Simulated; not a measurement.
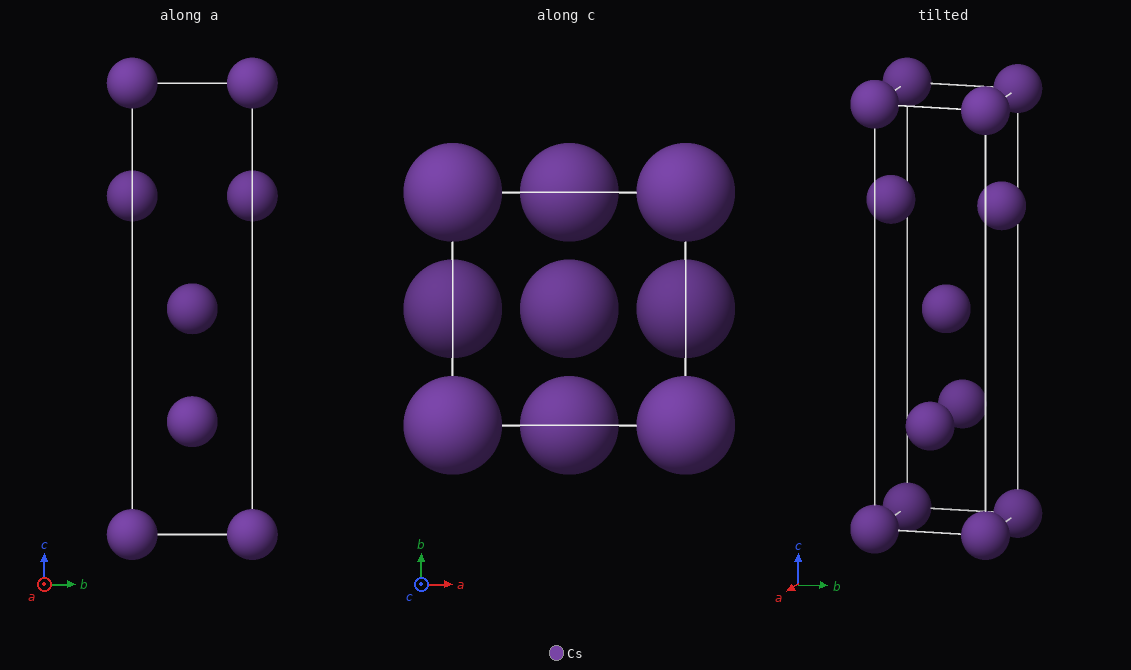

View along the a axis, along the c axis and slightly off an axis, drawn as a spheres-only model. Lines trace the edges of the conventional unit cell.

**Count the atoms in the cell.**

4 (caesium), counting shared atoms by their share.

**To which lattice type does it belong?**

Body-centred tetragonal.

**Give the space group.**

I4_1/amd (No. 141), with Cs on 4a.

Provenance: a structure listed in the Materials Project. Earlier steps of the study may have refined or changed the cell and positions. The program was used for an electronic-structure calculation on it.

The PBE+U single point behind this (2 atoms in its input) took 9.6 s on one thread (processor not recorded). The program was a development build.
